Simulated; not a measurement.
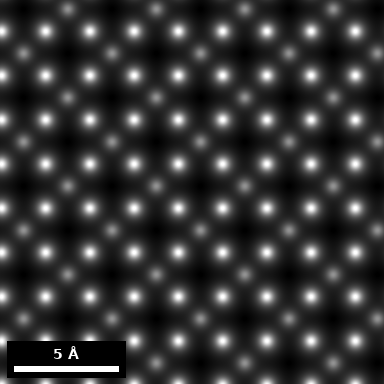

Map of the projected electrostatic potential of a crystal. Computed as the sum of neutral-atom potentials (tabulated electron scattering factors, B = 0.3 Å²) projected along the beam and smoothed by 0.25 Å; brighter is more positive. The display is stretched by a gamma of 0.6; percentages refer to the linear signal.

**Give the net of the columns and its spacings.**

The pattern repeats on a square net with a repeat of 3.0 Å.

**What is the plane group of the image?**

p4mm: fourfold points with mirror lines through them along the axes and the diagonals.

**How many columns does the smallest repeating cell hold, and how many levels of brightness?**

3 columns in the primitive cell of 9.0 Å², with 2 levels of brightness (about 100, 40 % of the brightest, counted from the darkest point).

The crystal is Cu$_{2}$O (Pn-3m, No. 224) seen along [001]. Atomic positions: the input geometry of a calculation.

Timing: the run behind this (6 atoms in its input) took 5.5 s (wall time) on 2 threads (processor not recorded). The program was a development build.
